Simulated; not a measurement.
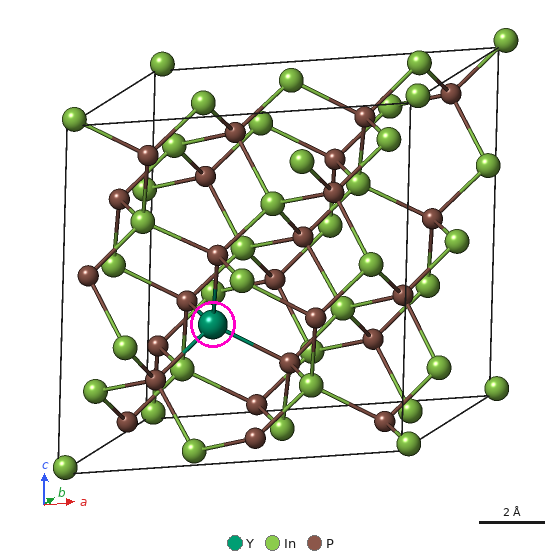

Crystal structure, ball-and-stick style, seen slightly off an axis. The wireframe shows the supercell. The host is InP, in a cell of 48 sites, and the cell carries a charge of -1. A ring marks the defect's site.

### How does this supercell depart from the perfect host?

Yttrium on an indium site (a substitutional impurity). It is bonded to four P in a tetrahedral arrangement at about 2.7 Å.

Setup: DFT PBE, scalar-relativistic, plane waves, PAW; 420 eV cutoff, k-grid 2×2×2, Gaussian smearing of 0.01 eV, collinear spins.

### Does the defect carry a magnetic moment?

No net moment.

The atoms were relaxed in the host's cell with the program, DFT PBE, scalar-relativistic, plane waves, PAW.

A run of the PBE relaxation behind this (48 atoms in its input) needed 6.1 min (wall time) on 4 threads of Arm Neoverse V1, with a peak memory of 3.8 GiB. The machine was shared with other jobs. The program was a development build.
